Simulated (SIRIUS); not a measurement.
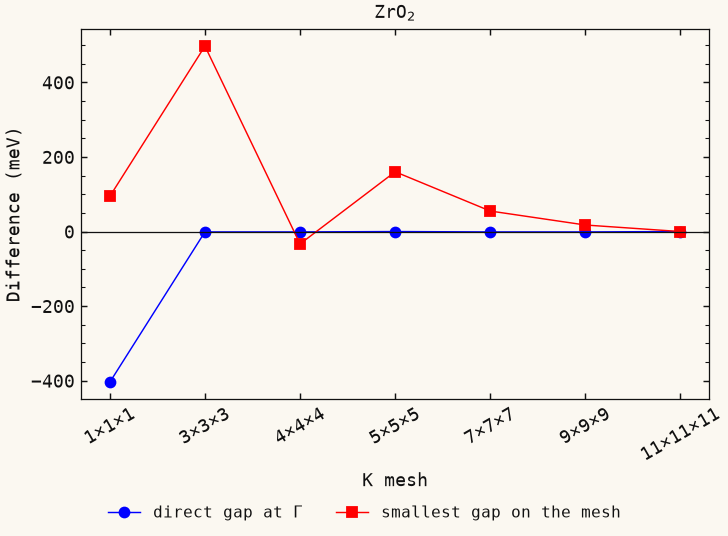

Gaps of fluorite-type ZrO2, space group Fm-3m (No. 225), 3 atoms in the primitive cell (cubic a = 5.090 Å) as the k mesh is raised, all else fixed. The plot shows differences from the last run. Method: PBE, all-electron FP-LAPW, no spin polarisation, no spin-orbit coupling, Fermi-Dirac smearing of 0.05 eV (SIRIUS).

> Which k mesh is enough for 10 meV?

The direct gap at Γ starts −404 meV from the last run and stays within 10 meV of it from 3×3×3 on. The smallest gap on the mesh also hangs on how near the points fall to the band edges: over the last three meshes it lies between 3.397 and 3.452 eV, so it isn't settled to 10 meV.

```
  k mesh  direct gap at Γ (eV)  smallest gap on the mesh (eV)
   1×1×1                 3.491                          3.492
   3×3×3                 3.894                          3.895
   4×4×4                 3.894                          3.364
   5×5×5                 3.895                          3.558
   7×7×7                 3.894                          3.452
   9×9×9                 3.894                          3.415
11×11×11                 3.895                          3.397
```

LDA, GGA and most meta-GGA functionals understate gaps. The usual form of ZrO2 is monoclinic (baddeleyite).

Timing: 7 timed runs behind this took 45 s to 3.5 min of wall time each (median 69 s), on one thread of Arm Neoverse V1. The hosts were shared, so the times are rough.
